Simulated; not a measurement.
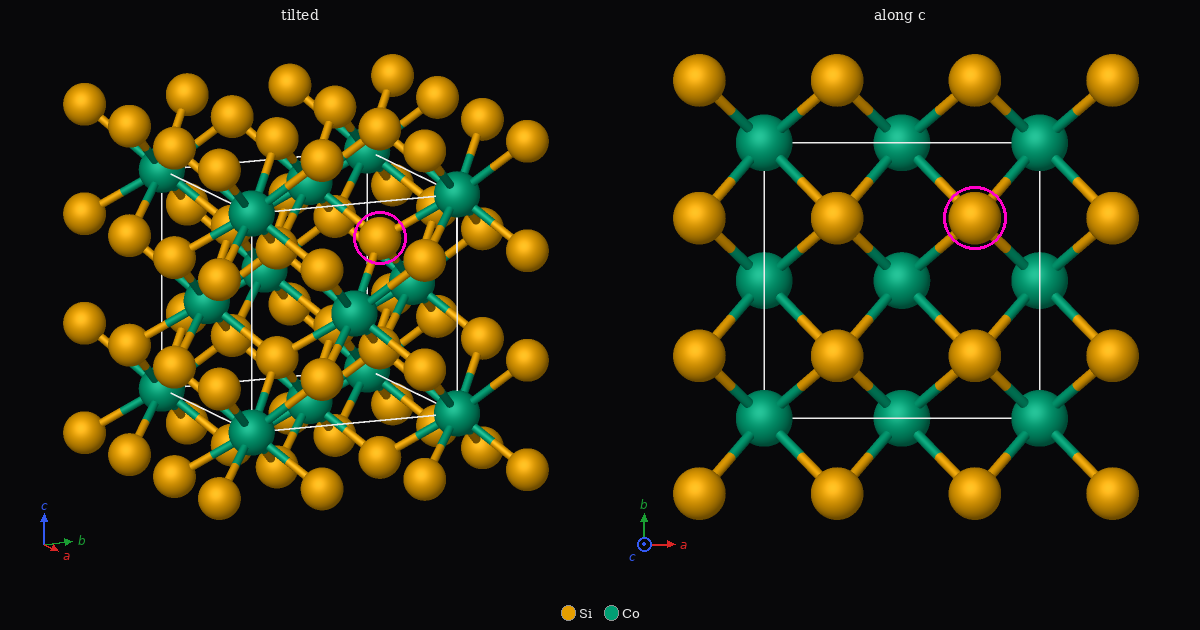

Structure drawing (ball-and-stick), viewed slightly off an axis and along the c axis. The parallelepiped is the drawn cell (a repeat of the simulation cell). Atoms of adjacent cells appear where they bond to atoms in the box.

Size of the cell: a = 5.31 Å, b = 5.31 Å, c = 5.31 Å, α = 90.00°, β = 90.00°, γ = 90.00°.

The composition is CoSi$_{2}$.

> What does the coordination shell of Co look like?

Each Co has eight Si in a distorted cubic arrangement at about 2.1 to 2.5 Å.

> Look at the ringed atom: what is it and what does it bond to?

It is a silicon atom, bonded to four Co in a distorted tetrahedral arrangement at about 2.2 to 2.5 Å.

> What is the topology of the bonding, in broad terms?

The bonds build a three-dimensional framework.

> Identify the parent structure behind the distortion.

It is a distorted form of a face-centred cubic structure, space group Fm-3m (No. 225) within 0.45 Å: fluorite (CaF₂ type).

The initial geometry was a structure as deposited in the Crystallography Open Database. The cell was then strained or its atoms displaced on purpose. It was the input of a calculation with the program.

At this level of theory the cell isn't at rest (force components up to 1.8 eV/Å), so its distances can differ from those at equilibrium, the more so the softer the solid.

Time and hardware: the PBEsol single point behind this (3 atoms in its input) needed 49 s of wall time on one thread of Arm Neoverse V2, with a peak memory of 0.81 GiB. The command was `dft run input.yaml --threads 1 --pin off --max-ram 2560MiB --backend cpu --events-out ev --progress --plain --runs-dir out`. The host was shared, so the time is rough. The program was a development build.
